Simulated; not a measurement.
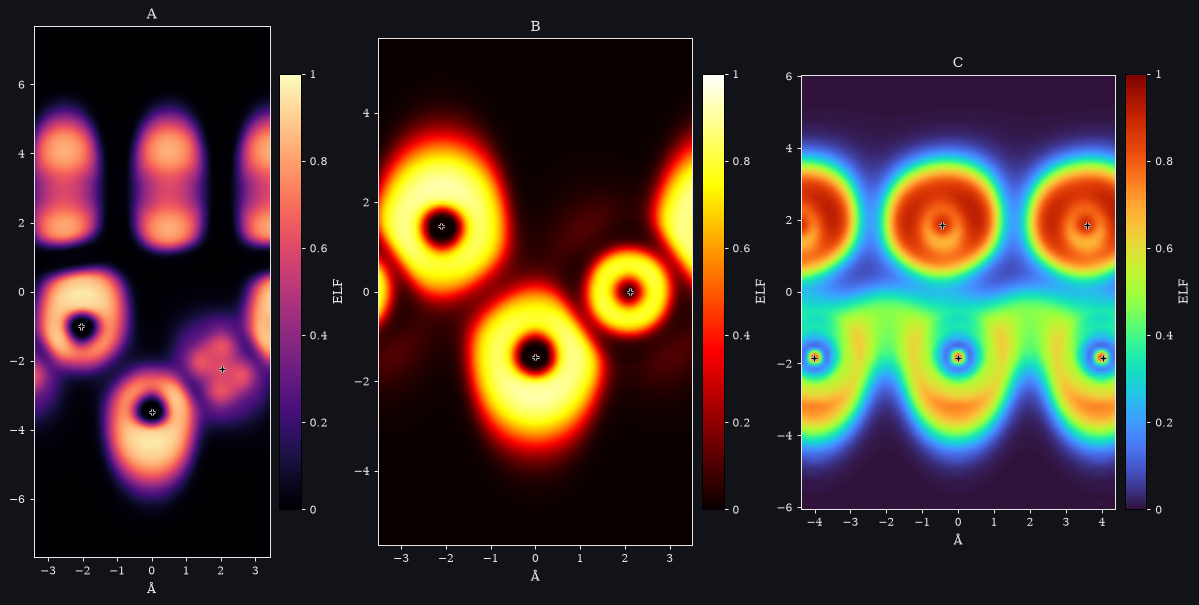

The ELF of 3 systems, each on a plane through atoms (crosses mark nuclei in the plane).

Level of theory: DFT PBE+D3(BJ), scalar-relativistic, plane waves, PAW.

System 1: PtS$_{2}$N$_{2}$ (slab), the (110) plane of the calculation cell, a cut from vacuum to vacuum. A point of a scan over the structure, not its minimum; PAW files of the earlier set (soft_1).

```
CELL_PARAMETERS angstrom
3.54153 0.00000 0.00000
-1.77076 3.06705 0.00000
0.00000 0.00000 20.98353
ATOMIC_POSITIONS crystal
S 0.66667 0.33333 0.19063
Pt 0.00000 0.00000 0.24980
S 0.33333 0.66667 0.30898
N 0.50000 0.00000 0.47101
N 0.50000 0.00000 0.52344
```

System 2: ZrS$_{2}$ (slab), the (110) plane of the calculation cell, a cut from vacuum to vacuum. PAW files of the earlier set (soft_1).

```xyz
3
Lattice="3.6488 0.0000 0.0000 -1.8244 3.1600 0.0000 0.0000 0.0000 31.8416" Properties=species:S:1:pos:R:3 pbc="T T T"
S     1.8244    1.0533   14.4622
Zr    0.0000    0.0000   15.9208
S     0.0000    2.1067   17.3795
```

System 3: SiGe$_{2}$ (slab), the (010) plane of the calculation cell, a cut from vacuum to vacuum. A point of a scan over the structure, not its minimum; not relaxed (largest force 1.2 eV/Å); PAW files of the earlier set (soft_1); the program warned that a starting moment wasn't kept; spin-polarised, but the moments vanished.

```
CELL_PARAMETERS angstrom
4.02269 0.00000 0.00000
-2.01134 3.48375 0.00000
0.00000 0.00000 17.68426
ATOMIC_POSITIONS crystal
Ge 0.33333 0.66667 0.26488
Ge 0.66667 0.33333 0.22619
Si 0.55556 0.33333 0.43453
```

Question: Match each panel to its system.

Answer: Panel A is system 1, PtS$_{2}$N$_{2}$: the plane holds S and Pt. Pt–S (2.39 Å): the ELF peaks at about 0.90 in the valence shell of S, 0.8 Å from its nucleus, and is about 0.45 at the midpoint. Panel B is system 2, ZrS$_{2}$: the plane holds S and Zr. Zr–S (2.56 Å): the ELF peaks at about 0.85 in the valence shell of S, 0.8 Å from its nucleus, and is about 0.40 at the midpoint. Panel C is system 3, SiGe$_{2}$: the plane holds Ge and Si. Si–Ge (3.71 Å): the ELF is about 0.25 at the midpoint: no localised pair shows between them.

Wall-clock times: PBE+D3(BJ) cell relaxation (3 atoms), 15 s; PBE+D3(BJ) single point (2 runs, 3 to 5 atoms), 20 s to 1.7 min each. They ran on one thread of various Arm Neoverse and Intel Xeon processors. Launch command: `dft run input.yaml --threads 1 --pin off --max-ram 3072MiB --backend cpu --events-out ev --progress --plain --runs-dir out`. Each time covers all that its run computed. The hosts were shared, so the times are rough. The program was a development build.
